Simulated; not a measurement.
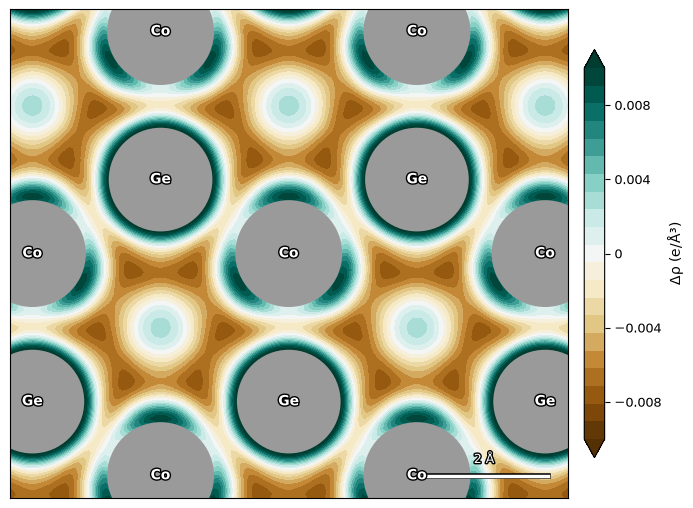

Co2Ge: difference of two self-consistent densities at the same geometry, ρ(LDA) − ρ(r2SCAN), on the (001) plane of the conventional cell. Grey discs cover the cores, where the PAW densities can't be compared. Cores are masked to 0.8 Å (Co) and 0.8 Å (Ge).

Space group P6_3/mmc; computed without spin polarisation. The cell comes from a database of computed structures, not from a measurement.

Both runs: unnamed code, scalar-relativistic, plane waves and PAW, cutoffs of 420 and 500 eV, same k-points and PAW files (made with PBE).

> How does the change of level move the electrons?

Against r2SCAN, and outside the masked cores, the largest gain lies at the edge of the masked core of Co, and the largest loss, 0.007 e/Å³, lies 1.5 Å from a cobalt nucleus and 1.5 Å from a germanium one. Bader charges are Co −0.18 to +0.08 and Ge +0.11 e with r2SCAN and Co −0.20 to +0.02 and Ge +0.18 e with LDA. Among metals such charges hang on how the charge between the atoms is shared out. At this volume the pressure is −8 GPa with r2SCAN and −16 GPa with LDA.

Run times: 63 s (LDA) and 110 s (base cell), on 2 threads of Arm Neoverse N1, on a shared host.
